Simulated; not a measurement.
# Two runs on AlRu

System: AlRu (2 atoms in the cell).
Method of run A: DFT r2SCAN, scalar-relativistic, plane waves, PAW, no spin polarisation.

The structure derives from an entry of the Crystallography Open Database. Text and figures count atoms from 1; the logs count them from 0 in places.

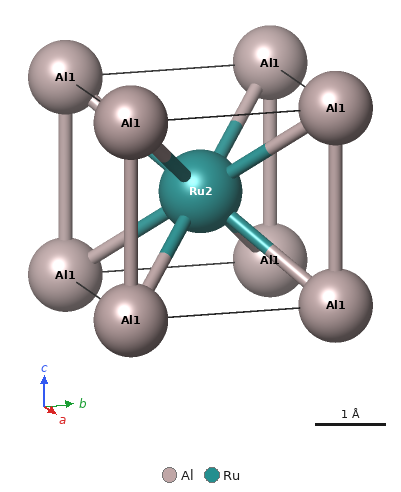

**Figure 1.** The structure as given in the input (ball-and-stick view of the cell of the calculation, seen slightly off an axis; atoms are numbered from 1 in the order of the input).

## The input, run A
```yaml
crystal:
  lattice:
    - [3.081348, 0.0, 0.0]
    - [0.0, 3.081348, 0.0]
    - [0.0, 0.0, 2.901852]
  atoms:
    - { symbol: Al, position: [0.0, 0.0, 0.0] }
    - { symbol: Ru, position: [0.5, 0.5, 0.5] }
basis:
  ecutwfc: 500
kpoints:
  mp_grid: { grid: [16, 16, 16] }
hamiltonian:
  xc: r2scan
scf:
  occupations: { method: gaussian, width: 0.15 }
output:
  forces: true
  stress: true
  eigenvalues: true
```

Command:
```bash
dft run input.yaml --threads 1 --pin off --max-ram 1228MiB --backend cpu --events-out ev --progress --plain --runs-dir out
```

Hardware: 1 thread of an Arm (aarch64) CPU, shared host.

## Output, shortened to warnings, some set-up lines, iterations and results (run A)
```
Basis set: ecut = 500 eV, 715 PW (Γ), exchange–correlation on 96×96×96 points (64 copies of the dense FFT grid, shifted against one another)
Symmetry: 16 space group operations
k-points: 405 of 4096
Initial density: superposition of atomic densities (neutral atoms: chi_scale 0, normalization atom), corrected by the library's trained network
[...]
SCF iter   1: F=—  HF=-6432.473116 eV  |F-HF|=—  |Δ(HF+E_count)|=         —  Δρ=7.60e-3  dr2=7.32e-3  dr2_τ=2.06e-2  ethr=1.77e-3  ⟨swp⟩=4.9  Hψ=29704  notcnv=0
SCF iter   2: F=—  HF=-6432.490406 eV  |F-HF|=—  |Δ(HF+E_count)|=   1.73e-2  Δρ=4.30e-3  dr2=3.08e-3  dr2_τ=8.07e-5  ethr=3.85e-5  ⟨swp⟩=2.1  Hψ=12615  notcnv=0
SCF iter   3: F=—  HF=-6432.491263 eV  |F-HF|=—  |Δ(HF+E_count)|=   8.58e-4  Δρ=4.28e-3  dr2=7.19e-3  dr2_τ=5.23e-4  ethr=1.62e-5  ⟨swp⟩=2.0  Hψ=7841  notcnv=0
SCF iter   4: F=—  HF=-6432.489721 eV  |F-HF|=—  |Δ(HF+E_count)|=   1.54e-3  Δρ=5.06e-4  dr2=3.15e-5  dr2_τ=8.76e-6  ethr=1.62e-5  ⟨swp⟩=2.6  Hψ=8911  notcnv=0
SCF iter   5: F=—  HF=-6432.489726 eV  |F-HF|=—  |Δ(HF+E_count)|=   4.98e-6  Δρ=1.77e-4  dr2=7.90e-6  dr2_τ=5.19e-7  ethr=1.66e-7  ⟨swp⟩=2.7  Hψ=9725  notcnv=0
SCF iter   6: F=-6432.489727 eV  HF=-6432.489727 eV  |F-HF|=1.04e-8  |Δ(HF+E_count)|=   2.39e-7  Δρ=2.40e-5  dr2=6.34e-8  dr2_τ=1.13e-8  ethr=5.26e-10  ⟨swp⟩=3.7  Hψ=24212  …
SCF 1 converged in 6 iterations: F = -6432.489727 eV  dr2 = 6.34e-8
SCF converged after 6 iterations
Free energy (F): -6432.489727 eV
Harris-Foulkes:  -6432.489727 eV  (|F-HF|=1.04e-8)
Internal energy: -6432.472221 eV  (E = F + TS)
E sigma→0 (E₀):  -6432.480974 eV
Entropy (-TS):   -0.017506 eV (-8.753 meV/atom)
Fermi energy:    15.454767 eV
--- Per-component energies (eV) ---
  E_band       = -145.690434
  E_kinetic    = 541.642024
  E_local      = -1827.721622  (includes V_loc(G=0)·N_el)
  E_nonlocal   = 353.710570
  E_hartree    = 649.942573
  E_xc         = -222.206521
  E_vxc        = -300.407925  (∫ρ·V_xc dr)
  E_paw        = -3953.072736  (= ΣΔE_a)
  E_vpaw       = -233.348296  (= ΣTr[D̂ρ^β])
  E_aug_tail   = 0.000085  (compensation charges beyond the density's cutoff)
  E_vtau       = 20.557115  (kinetic-family band-sum trace: ∫τ·v_τ [+ j·A + Jᵃ·Aᵃ] dr)
  E_ewald      = -1974.395530
  E_core_change = -0.371064  (= ΣΔE_core)
  E_smearing   = -0.017506  (= −TS)
  E_closure    = 0.000000  (closes the sum)
  Σ components = -6432.489727   (vs F -6432.489727, Δ=0.00e0)
--- Forces (eV/Å), atoms counted from 1 ---
  atom   1  Al    -0.00000000    -0.00000000     0.00000000
  atom   2  Ru     0.00000000     0.00000000     0.00000000
  max |Σ_I F_I| component: 5.60e-29 eV/Å
--- Stress (GPa, compression-positive) ---
      -10.894320       0.000000       0.000000
        0.000000     -10.894320       0.000000
        0.000000       0.000000       0.014427
  P = ⅓ Tr σ = -7.2581 GPa (-72.581 kbar)
```

Run B used a changed input.

## The two runs side by side

```tsv
quantity	run A	run B
outcome	converged	converged
free energy per atom (eV)	−3216.2449	−3216.2314
energy per atom, smearing taken to zero (eV)	−3216.2405	−3216.2266
gap on the mesh (eV)	0.00	0.00
pressure (GPa)	−7.26	−12.87
volume per atom (Å³)	13.78	14.20
largest force (eV/Å)	0.000	0.000
SCF iterations	6	6
irreducible k-points	405	405
plane waves at Γ	715	739
wall time (shared host)	20 s	26 s
```

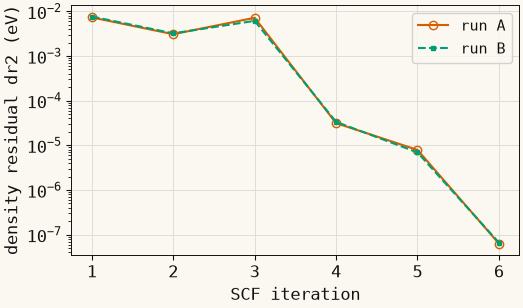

**Figure 2.** Convergence of the two runs: density residual dr2 against the SCF iteration. Run A takes 6 iterations in all, and run B takes 6.

Which change of the input explains these differences?

The change (lines with − go, lines with + come):
```diff
-    - [0.0, 0.0, 2.901852]
+    - [0.0, 0.0, 2.9916]
```

With the same functional and potentials, run B lies 13.5 meV per atom higher. The pressure goes from −7.26 to −12.87 GPa. The volume per atom goes from 13.78 to 14.20 Å³. The number of SCF iterations is the same. The plane waves at Γ go from 715 to 739.

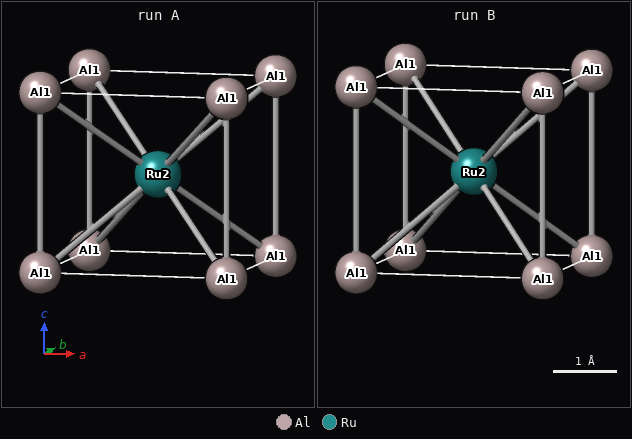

**Figure 3.** The two input geometries at one scale (ball-and-stick view of the cell of the calculation, seen slightly off an axis). No atom moves by more than 0.005 Å relative to the cell. The volume changes by +3.1 %, with a = b stay at 3.081 Å, c 2.902 → 2.992 Å (+3.1 %). Among the contacts that change: Al1–Al1 2.902 → 2.992 Å, Ru2–Ru2 2.902 → 2.992 Å, Al1–Ru2 2.618 → 2.643 Å.

## Output, shortened to warnings, some set-up lines, iterations and results (run B)
```
Basis set: ecut = 500 eV, 739 PW (Γ), exchange–correlation on 96×96×96 points (64 copies of the dense FFT grid, shifted against one another)
Symmetry: 16 space group operations
k-points: 405 of 4096
Initial density: superposition of atomic densities (neutral atoms: chi_scale 0, normalization atom), corrected by the library's trained network
[...]
SCF iter   1: F=—  HF=-6432.447357 eV  |F-HF|=—  |Δ(HF+E_count)|=         —  Δρ=7.44e-3  dr2=7.66e-3  dr2_τ=1.95e-2  ethr=1.77e-3  ⟨swp⟩=4.9  Hψ=29026  notcnv=0
SCF iter   2: F=—  HF=-6432.463524 eV  |F-HF|=—  |Δ(HF+E_count)|=   1.62e-2  Δρ=4.21e-3  dr2=3.22e-3  dr2_τ=8.74e-5  ethr=4.03e-5  ⟨swp⟩=2.0  Hψ=12478  notcnv=0
SCF iter   3: F=—  HF=-6432.464027 eV  |F-HF|=—  |Δ(HF+E_count)|=   5.02e-4  Δρ=3.88e-3  dr2=6.13e-3  dr2_τ=4.35e-4  ethr=1.69e-5  ⟨swp⟩=2.0  Hψ=7799  notcnv=0
SCF iter   4: F=—  HF=-6432.462754 eV  |F-HF|=—  |Δ(HF+E_count)|=   1.27e-3  Δρ=4.91e-4  dr2=3.36e-5  dr2_τ=7.65e-6  ethr=1.69e-5  ⟨swp⟩=2.5  Hψ=8442  notcnv=0
SCF iter   5: F=—  HF=-6432.462760 eV  |F-HF|=—  |Δ(HF+E_count)|=   5.19e-6  Δρ=1.64e-4  dr2=6.95e-6  dr2_τ=4.31e-7  ethr=1.77e-7  ⟨swp⟩=2.5  Hψ=9309  notcnv=0
SCF iter   6: F=-6432.462760 eV  HF=-6432.462760 eV  |F-HF|=6.06e-9  |Δ(HF+E_count)|=   1.47e-7  Δρ=2.22e-5  dr2=6.64e-8  dr2_τ=1.27e-8  ethr=5.26e-10  ⟨swp⟩=3.7  Hψ=24268  …
SCF 1 converged in 6 iterations: F = -6432.462760 eV  dr2 = 6.64e-8
SCF converged after 6 iterations
Free energy (F): -6432.462760 eV
Harris-Foulkes:  -6432.462760 eV  (|F-HF|=6.06e-9)
Internal energy: -6432.443798 eV  (E = F + TS)
E sigma→0 (E₀):  -6432.453279 eV
Entropy (-TS):   -0.018962 eV (-9.481 meV/atom)
Fermi energy:    14.861165 eV
--- Per-component energies (eV) ---
  E_band       = -155.462972
  E_kinetic    = 540.044585
  E_local      = -1854.354389  (includes V_loc(G=0)·N_el)
  E_nonlocal   = 353.525184
  E_hartree    = 658.734144
  E_xc         = -221.537915
  E_vxc        = -299.450584  (∫ρ·V_xc dr)
  E_paw        = -3952.934861  (= ΣΔE_a)
  E_vpaw       = -233.198553  (= ΣTr[D̂ρ^β])
  E_aug_tail   = 0.000086  (compensation charges beyond the density's cutoff)
  E_vtau       = 20.511194  (kinetic-family band-sum trace: ∫τ·v_τ [+ j·A + Jᵃ·Aᵃ] dr)
  E_ewald      = -1955.549567
  E_core_change = -0.371064  (= ΣΔE_core)
  E_smearing   = -0.018962  (= −TS)
  E_closure    = 0.000000  (closes the sum)
  Σ components = -6432.462760   (vs F -6432.462760, Δ=0.00e0)
--- Forces (eV/Å), atoms counted from 1 ---
  atom   1  Al    -0.00000000     0.00000000     0.00000000
  atom   2  Ru     0.00000000    -0.00000000     0.00000000
  max |Σ_I F_I| component: 6.31e-29 eV/Å
--- Stress (GPa, compression-positive) ---
      -14.432954       0.000000       0.000000
        0.000000     -14.432954       0.000000
        0.000000       0.000000      -9.744962
  P = ⅓ Tr σ = -12.8703 GPa (-128.703 kbar)
```

For run B: The cell is under a tension of 12.9 GPa at this level, so it is not at its volume of zero pressure.
